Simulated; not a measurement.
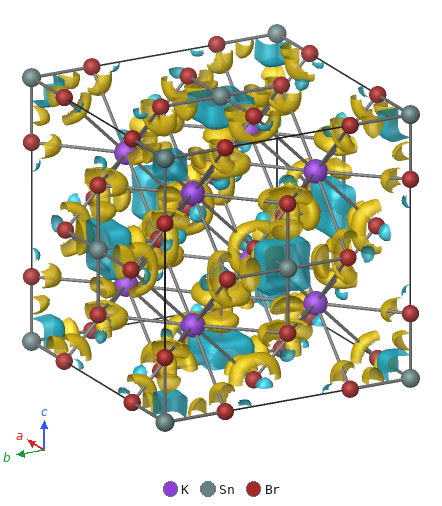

*K₂SnBr₆. Deformation density (self-consistent density less superposed neutral spherical atoms): yellow surfaces at +0.03 and cyan ones at −0.03 e/Å³, in the conventional cell seen at an oblique angle (the regions close to the nuclei are left out). Cores are masked to 1.0 Å (K), 0.9 Å (Sn) and 0.8 Å (Br).*

Space group Fm-3m. The cell comes from a database of computed structures, not from a measurement.

Method: DFT PBE, scalar-relativistic, plane waves, PAW.

Core electrons are frozen (PAW), so the fields are smoothed inside the atomic spheres.

```cif
data_structure
_symmetry_space_group_name_H-M 'P 1'
_symmetry_Int_Tables_number 1
_cell_length_a 10.6475
_cell_length_b 10.6475
_cell_length_c 10.6475
_cell_angle_alpha 90.000
_cell_angle_beta 90.000
_cell_angle_gamma 90.000
_cell_volume 1207.09
loop_
_atom_site_label
_atom_site_type_symbol
_atom_site_fract_x
_atom_site_fract_y
_atom_site_fract_z
_atom_site_occupancy
K1 K 0.75000 0.25000 0.25000 1
K2 K 0.25000 0.75000 0.25000 1
K3 K 0.25000 0.25000 0.75000 1
K4 K 0.75000 0.75000 0.75000 1
K5 K 0.25000 0.25000 0.25000 1
K6 K 0.75000 0.75000 0.25000 1
K7 K 0.75000 0.25000 0.75000 1
K8 K 0.25000 0.75000 0.75000 1
Sn1 Sn 0.00000 0.00000 0.00000 1
Sn2 Sn 0.50000 0.50000 0.00000 1
Sn3 Sn 0.50000 0.00000 0.50000 1
Sn4 Sn 0.00000 0.50000 0.50000 1
Br1 Br 0.00000 0.00000 0.24550 1
Br2 Br 0.50000 0.50000 0.24550 1
Br3 Br 0.50000 0.00000 0.74550 1
Br4 Br 0.00000 0.50000 0.74550 1
Br5 Br 0.50000 0.00000 0.25450 1
Br6 Br 0.00000 0.50000 0.25450 1
Br7 Br 0.00000 0.00000 0.75450 1
Br8 Br 0.50000 0.50000 0.75450 1
Br9 Br 0.24550 0.00000 0.00000 1
Br10 Br 0.74550 0.50000 0.00000 1
Br11 Br 0.74550 0.00000 0.50000 1
Br12 Br 0.24550 0.50000 0.50000 1
Br13 Br 0.00000 0.24550 0.00000 1
Br14 Br 0.50000 0.74550 0.00000 1
Br15 Br 0.50000 0.24550 0.50000 1
Br16 Br 0.00000 0.74550 0.50000 1
Br17 Br 0.75450 0.00000 0.00000 1
Br18 Br 0.25450 0.50000 0.00000 1
Br19 Br 0.25450 0.00000 0.50000 1
Br20 Br 0.75450 0.50000 0.50000 1
Br21 Br 0.50000 0.25450 0.00000 1
Br22 Br 0.00000 0.75450 0.00000 1
Br23 Br 0.00000 0.25450 0.50000 1
Br24 Br 0.50000 0.75450 0.50000 1
```

Question: What does the deformation density say about the bonding?

Answer: Br–Sn (2.61 Å): Δρ is +0.07 e/Å³ at the midpoint, with a peak of 0.09 e/Å³ 1.1 Å from Br: bond charge of a polar bond.
- Over the whole cell, outside the masked cores, the largest gain, 0.09 e/Å³, lies 1.2 Å from a bromine nucleus and 1.5 Å from a tin one, and the largest loss lies at the edge of the masked core of Sn.
- The rearranged charge, half the integral of |Δρ|, is about 0.18 e an atom.
- Bader charges: K +0.88, Sn +1.66 and Br −0.57 e.

Cost of the run: 65 s on 1 thread of Arm Neoverse V1, on a shared host, peak memory 0.56 GiB.
